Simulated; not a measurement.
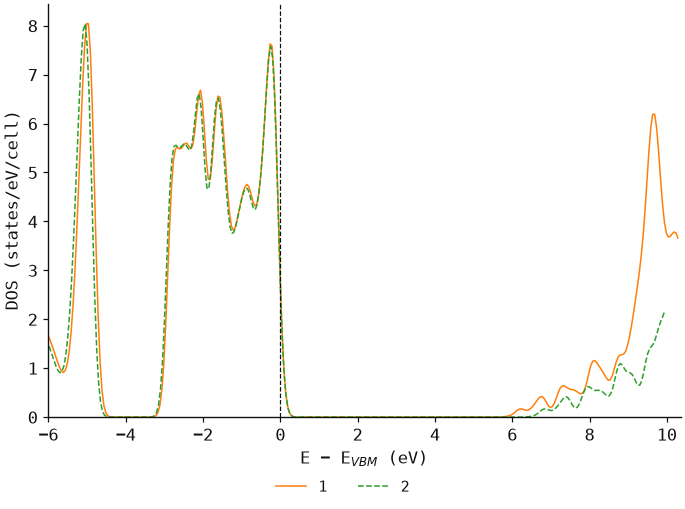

Total densities of states of SiO₂, space group I-42d (No. 122), 6 atoms in the cell, by two methods on the same cell. The curves are built from the levels of the k mesh with Gaussians 0.3 eV wide, which also blur the band edges. Each is counted from its own valence-band top.

**Which curve is which? The methods: r2SCAN, PBE.**

1 is PBE; 2 is r2SCAN. PBE gives a gap of 5.93 eV and r2SCAN gives a gap of 6.56 eV.

Settings. PBE: DFT, PBE, plane waves, PAW, no spin polarisation, 8×8×8 k mesh, 420 eV cutoff, Fermi-Dirac smearing of 0.02 eV. r2SCAN: DFT, r2SCAN, plane waves, PAW, no spin polarisation, 8×8×8 k mesh, 500 eV cutoff.

Of two timed runs behind this (inputs of 6 atoms), the shorter needed 5.5 s of wall time and the longer 8.8 s, on 4 threads of Arm Neoverse V1. The hosts were shared with other jobs. The program was a development build.
